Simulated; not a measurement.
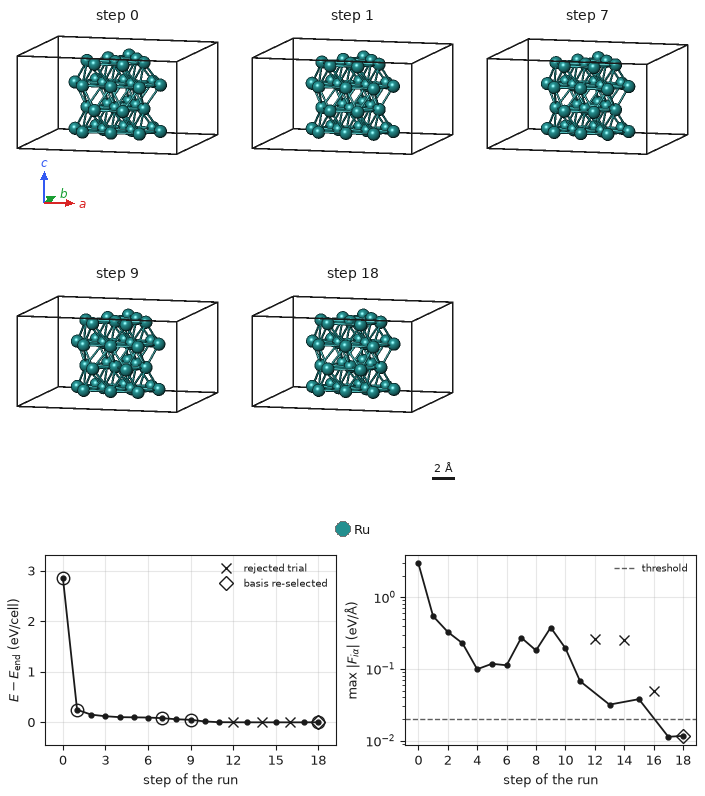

Frames of a relaxation of a wire of composition Ru, marked on the history of the run. Style: ball-and-stick. Shown: the 2 repeat of the cell, with the vacuum cut short, slightly off an axis.

Case: wire along [0 0 1], 18 atoms a period.

The calculation used DFT PBEsol, scalar-relativistic, plane waves, PAW. Settings: plane-wave cutoff 420 eV; k-point mesh 1 × 1 × 13; occupations gaussian; smearing width 0.05 eV; no spin polarisation; cell relaxed at fixed a, b, alpha, beta, gamma; force threshold 0.02 eV/Å; at most 45 steps.

Q: Describe the path.

A: The largest moves relative to the centre of the atoms, 0.31 Å, are those of Ru atoms. Along the periodic axis the drawn cell goes c 8.504 → 8.318 Å (−2.2 %). Among the contacts that change: Ru–Ru 2.690 → 3.104 Å, Ru–Ru 2.690 → 2.321 Å, Ru–Ru 2.633 → 2.384 Å, Ru–Ru 2.633 → 2.432 Å. Among the angles between lasting bonds that change: Ru–Ru–Ru 107.7° → 117.5°, Ru–Ru–Ru 107.7° → 116.5°, Ru–Ru–Ru 120.0° → 128.2°. The energy falls by 2.859 eV per cell of the calculation in 14 accepted moves (18 points after the start). The largest force component goes from 3 to 0.012 eV/Å. The line search rejected the trial steps at points 12, 14, 16 of the run, counted from 0. At 1 point the geometry stayed and the basis and grid were re-selected for the new cell (energy shift of 2.0 meV per cell of the calculation at most each time). Cost: 5.5 min on 4 threads of AMD EPYC 9R45 96-Core Processor (Zen 5), on a shared host, peak memory 4 GiB. Energy changes below include the shifts from bases selected anew. From step 0 to 1: Ru atoms move most (0.19 Å), energy −2.611 eV per cell of the calculation. From step 1 to 7: Ru atoms move most (0.13 Å), energy −0.166 eV per cell of the calculation. From step 7 to 9: Ru atoms move most (0.21 Å), energy −32.7 meV per cell of the calculation. From step 9 to 18: Ru atoms move most (0.05 Å), energy −48.5 meV per cell of the calculation.

```json
{"step": "0", "E − E(0), meV/atom": "0.00", "largest force component, eV/Å": "2.9556", "note": ""}
{"step": "1", "E − E(0), meV/atom": "-145.08", "largest force component, eV/Å": "0.5441", "note": ""}
{"step": "2", "E − E(0), meV/atom": "-150.47", "largest force component, eV/Å": "0.3276", "note": ""}
{"step": "3", "E − E(0), meV/atom": "-152.20", "largest force component, eV/Å": "0.2278", "note": ""}
{"step": "4", "E − E(0), meV/atom": "-153.20", "largest force component, eV/Å": "0.0990", "note": ""}
{"step": "5", "E − E(0), meV/atom": "-153.41", "largest force component, eV/Å": "0.1179", "note": ""}
{"step": "6", "E − E(0), meV/atom": "-153.65", "largest force component, eV/Å": "0.1124", "note": ""}
{"step": "7", "E − E(0), meV/atom": "-154.30", "largest force component, eV/Å": "0.2725", "note": ""}
{"step": "8", "E − E(0), meV/atom": "-155.52", "largest force component, eV/Å": "0.1811", "note": ""}
{"step": "9", "E − E(0), meV/atom": "-156.12", "largest force component, eV/Å": "0.3776", "note": ""}
{"step": "10", "E − E(0), meV/atom": "-157.92", "largest force component, eV/Å": "0.1945", "note": ""}
{"step": "11", "E − E(0), meV/atom": "-158.75", "largest force component, eV/Å": "0.0674", "note": ""}
{"step": "12", "E − E(0), meV/atom": "-158.04", "largest force component, eV/Å": "0.2576", "note": "rejected"}
{"step": "13", "E − E(0), meV/atom": "-158.88", "largest force component, eV/Å": "0.0318", "note": ""}
{"step": "14", "E − E(0), meV/atom": "-158.04", "largest force component, eV/Å": "0.2491", "note": "rejected"}
{"step": "15", "E − E(0), meV/atom": "-158.90", "largest force component, eV/Å": "0.0379", "note": ""}
{"step": "16", "E − E(0), meV/atom": "-158.89", "largest force component, eV/Å": "0.0487", "note": "rejected"}
{"step": "17", "E − E(0), meV/atom": "-158.92", "largest force component, eV/Å": "0.0113", "note": ""}
{"step": "18", "E − E(0), meV/atom": "-158.81", "largest force component, eV/Å": "0.0117", "note": "same geometry, new basis"}
```
